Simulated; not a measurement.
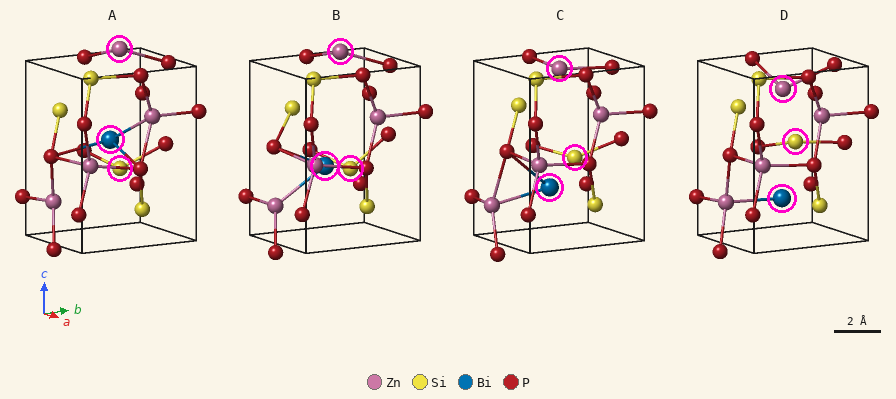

4 geometries from a converged minimum-energy path of a defect cell of composition Zn4Si4BiP6 (15 atoms in the cell), shuffled. Style: ball-and-stick. Shown: the simulation cell (origin moved), slightly off an axis. The atoms that move most are ringed. Bonds to atoms that aren't drawn are left out.

The calculation used DFT PBE, scalar-relativistic, plane waves, PAW. Settings: plane-wave cutoff 420 eV; k-point mesh 2 × 2 × 2; Gaussian smearing 0.02 eV; 3 movable images; climbing image.

One of them is the converged climbing image. Which?

Answer. B. In order along the path, whose images run from 0 to 4: D (image 0, 0.00 eV), C (image 1, +1.23 eV), B (image 2, +1.92 eV), A (image 3, +1.28 eV). The Bi atom travels furthest, 3.82 Å from end to end, along +c, on a path that bends up to 0.74 Å away from the straight line. It doesn't move alone: Zn (2.13 Å) moves with it.

Limits of the set-up: the k-point mesh may be coarse for a cell with partly filled bands; the periodic images lie only 6.5 Å apart, so the values are limited by the cell's size.

Cost: 2.6 min on 4 threads of AMD EPYC 7R13 Processor (Zen 3), with other jobs on the host, peak memory 1.3 GiB.
